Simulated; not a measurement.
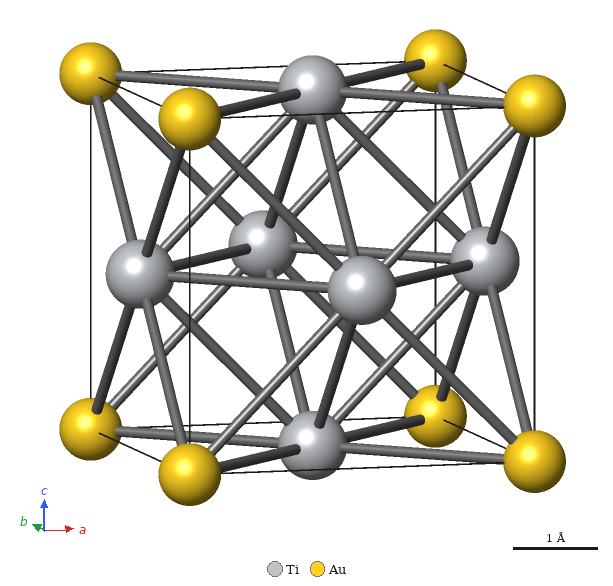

Drawn in the ball-and-stick manner and seen slightly off an axis. The parallelepiped is the conventional unit cell.

### Find the formula by counting the atoms in the cell.

Ti3Au. The cell holds 3 Ti, 1 Au, counting shared atoms by their share.

### Give the space group.

Pm-3m (No. 221), with Ti on 3c and Au on 1a.

### What is the name of this structure type?

Cu₃Au (L1₂) type.

### Does the bonding give isolated units, chains, sheets or a framework?

The bonds build a three-dimensional framework.

The cell started as a structure as deposited in the Crystallography Open Database. The cell was then strained or its atoms displaced on purpose. It was run through an electronic-structure code as a DFT input.

At this level of theory the cell isn't at rest (stretched, at -16 GPa), so its distances can differ from those at equilibrium, the more so the softer the solid.

The PBE single point behind this (4 atoms in its input) took 23 s (wall time) on one thread (processor not recorded). The command was `dft run input.yaml --threads 1 --pin off --max-ram 1331MiB --backend cpu --events-out ev --progress --plain --runs-dir out`. The program was a development build.
